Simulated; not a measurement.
# MoS2: 5 runs along one coordinate

System: MoS2 (6 atoms in the cell).
Method: DFT PBE+D3(BJ), scalar-relativistic, plane waves, PAW, PAW set soft_1, no spin polarisation.

The 5 runs differ only in the geometry, by a strain of the cell at fixed fractional positions. Against run 3, the strain is εxx = 0.29 η, εyy = 0.29 η and εzz = η. The structure derives from a Materials Project entry.

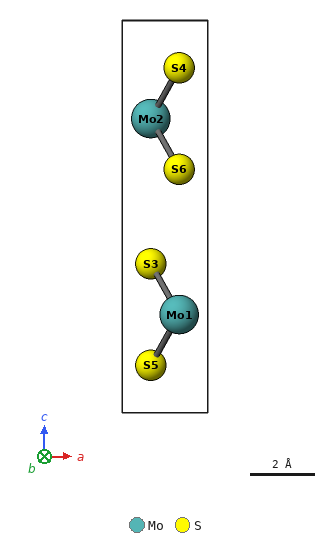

Figure 1. The structure of run 3 (ball-and-stick view of the cell of the calculation, along the b axis; atoms are numbered from 1 in the order of the input).

**Input of run 3**
```yaml
crystal:
  lattice:
    - [3.0864, 0.0, 0.0]
    - [-1.5432, 2.6729008062, 0.0]
    - [0.0, 0.0, 12.3135]
  atoms:
    - { symbol: Mo, position: [0.6666666667, 0.3333333333, 0.2501439769] }
    - { symbol: Mo, position: [0.3333333333, 0.6666666667, 0.7498560231] }
    - { symbol: S, position: [0.3333333333, 0.6666666667, 0.3795985159] }
    - { symbol: S, position: [0.6666666667, 0.3333333333, 0.8793132861] }
    - { symbol: S, position: [0.3333333333, 0.6666666667, 0.1206867139] }
    - { symbol: S, position: [0.6666666667, 0.3333333333, 0.6204014841] }
basis:
  ecutwfc: 420
kpoints:
  mp_grid: { grid: [12, 12, 4] }
hamiltonian:
  xc: pbe
  pseudopotentials: { kind: paw, paw: { folder: soft_1 } }
  dispersion: d3bj
scf:
  occupations: { method: gaussian, width: 0.05 }
output:
  forces: true
  stress: true
  eigenvalues: true
```

Command:
```bash
dft run input.yaml --threads 4 --pin off --max-ram 8192MiB --backend cpu --events-out ev --progress --plain --runs-dir out
```

Run 2 differs from it as follows:
```diff
-    - [3.0864, 0.0, 0.0]
-    - [-1.5432, 2.6729008062, 0.0]
-    - [0.0, 0.0, 12.3135]
+    - [3.0549, 0.0, 0.0]
+    - [-1.52745, 2.645621006, 0.0]
+    - [0.0, 0.0, 11.8781]
```

**Results, with one run withheld**

```tsv
run	strain parameter η (%)	free energy per atom, from the lowest run given (meV)	pressure (GPa)	gap on the mesh (eV)
1	−7.0732	167.54	29.02	0.53
2	−3.5363	?	?	?
3	0.0000	0.00	3.22	0.91
4	3.5370	24.86	−5.32	1.04
5	7.0724	103.79	−11.72	0.99
```

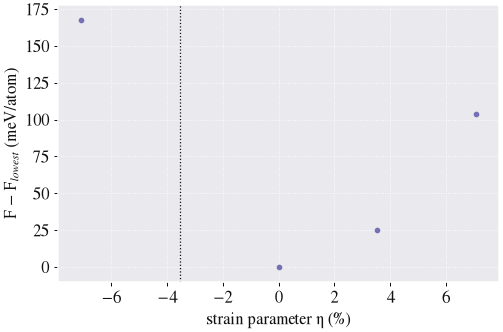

Figure 2. Free energy per atom of the runs given; the dotted line marks run 2.

Fit the runs given and predict run 2.

A quadratic polynomial in the coordinate, fitted to the 4 runs given, misses them by at most 3.99 meV per atom. With x = η − 0.8841, it reads F = 1.2185 + 0.34368 x + 2.662 x² (meV per atom). At run 2 it gives 51.71 meV per atom, and the run itself gives 42.37. The fit has its minimum at η = 0.8195 %. The gap on the mesh lies between 0.53 eV (run 1) and 1.04 eV (run 4); run 2 has 0.75 eV. These are gaps of this functional on this mesh, which can miss the band edges; they aren't the measured gap.

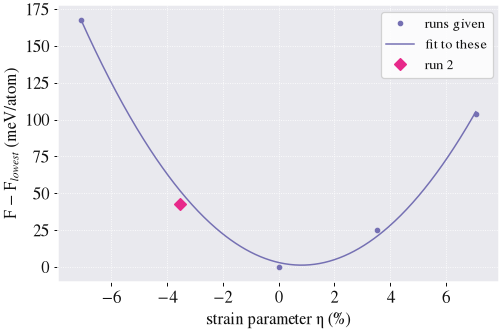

Figure 3. The fit and the withheld run.

**Output, shortened to warnings, some set-up lines, iterations and results (run 2)**
```
Basis set: ecut = 420 eV, 1863 PW (Γ), exchange–correlation on 48×48×160 points (8 copies of the dense FFT grid, shifted against one another)
Symmetry: 12 space group operations
k-points: 69 of 576
Initial density: superposition of atomic densities (chi_scale 0.1, normalization cell, long waves kept (reshape's long-wave potential 0.06 eV rms))
[...]
SCF iter   1: F=—  HF=-13529.401742 eV  |F-HF|=—  |Δ(HF+E_count)|=         —  Δρ=6.15e-2  dr2=4.83e0  ethr=3.10e-3  ⟨swp⟩=9.2  Hψ=12117  notcnv=0
SCF iter   2: F=—  HF=-13528.228036 eV  |F-HF|=—  |Δ(HF+E_count)|=    1.17e0  Δρ=3.24e-2  dr2=1.37e0  ethr=3.10e-3  ⟨swp⟩=2.3  Hψ=4054  notcnv=0  defer=108
SCF iter   3: F=—  HF=-13527.831724 eV  |F-HF|=—  |Δ(HF+E_count)|=   3.96e-1  Δρ=5.49e-3  dr2=3.57e-2  ethr=2.63e-3  ⟨swp⟩=2.7  Hψ=3634  notcnv=0  defer=108
SCF iter   4: F=—  HF=-13527.832287 eV  |F-HF|=—  |Δ(HF+E_count)|=   5.63e-4  Δρ=1.24e-3  dr2=2.84e-3  ethr=6.87e-5  ⟨swp⟩=2.0  Hψ=3624  notcnv=0  defer=108
SCF iter   5: F=—  HF=-13527.833634 eV  |F-HF|=—  |Δ(HF+E_count)|=   1.35e-3  Δρ=4.13e-4  dr2=1.45e-4  ethr=5.46e-6  ⟨swp⟩=2.1  Hψ=3545  notcnv=0  defer=108
SCF iter   6: F=—  HF=-13527.833793 eV  |F-HF|=—  |Δ(HF+E_count)|=   1.59e-4  Δρ=6.99e-5  dr2=5.05e-6  ethr=2.79e-7  ⟨swp⟩=2.4  Hψ=3607  notcnv=0  defer=108
SCF iter   7: F=—  HF=-13527.833792 eV  |F-HF|=—  |Δ(HF+E_count)|=   9.96e-7  Δρ=1.82e-5  dr2=2.99e-7  ethr=9.72e-9  ⟨swp⟩=2.1  Hψ=3720  notcnv=0  defer=108
SCF iter   8: F=-13527.833793 eV  HF=-13527.833793 eV  |F-HF|=9.99e-9  |Δ(HF+E_count)|=   4.66e-7  Δρ=2.80e-6  dr2=7.74e-9  ethr=1.92e-10  ⟨swp⟩=12.9  Hψ=11163  notcnv=0
SCF 1 converged in 8 iterations: F = -13527.833793 eV  dr2 = 7.74e-9
SCF converged after 8 iterations
Free energy (F): -13527.833793 eV
Harris-Foulkes:  -13527.833793 eV  (|F-HF|=9.99e-9)
Internal energy: -13527.833793 eV  (E = F + TS)
E sigma→0 (E₀):  -13527.833793 eV
Fermi energy:    13.199588 eV
--- Per-component energies (eV) ---
  E_band       = -225.612455
  E_kinetic    = 1286.223350
  E_local      = -3680.626247  (includes V_loc(G=0)·N_el)
  E_nonlocal   = 435.027734
  E_hartree    = 1436.197744
  E_xc         = -715.192351
  E_vxc        = -779.973704  (∫ρ·V_xc dr)
  E_paw        = -8858.446921  (= ΣΔE_a)
  E_vpaw       = -358.661157  (= ΣTr[D̂ρ^β])
  E_aug_tail   = 0.000093  (compensation charges beyond the density's cutoff)
  E_ewald      = -3428.170503
  E_disp       = -2.846693  (pairwise vdW)
  E_smearing   = -0.000000  (= −TS)
  E_closure    = 0.000000  (closes the sum)
  Σ components = -13527.833793   (vs F -13527.833793, Δ=0.00e0)
--- Forces (eV/Å), atoms counted from 1 ---
  atom   1  Mo    -0.00000000     0.00000000    -0.00155613
  atom   2  Mo     0.00000000    -0.00000000     0.00155613
  atom   3  S      0.00000000     0.00000000     1.26560772
  atom   4  S      0.00000000    -0.00000000     1.26904331
  atom   5  S     -0.00000000     0.00000000    -1.26904331
  atom   6  S     -0.00000000    -0.00000000    -1.26560772
  max |Σ_I F_I| component: 1.85e-17 eV/Å
--- Stress (GPa, compression-positive) ---
       14.746996       0.000000      -0.000000
        0.000000      14.746996       0.000000
       -0.000000       0.000000      13.815029
  P = ⅓ Tr σ = 14.4363 GPa (144.363 kbar)
```

Timing: 5 timed runs behind this (PBE+D3(BJ) single point; inputs of 6 atoms) took 3.5 to 4.2 s of wall time each (median 3.9 s), on 4 threads of Arm Neoverse V1. The hosts were shared with other jobs. The program was a development build.
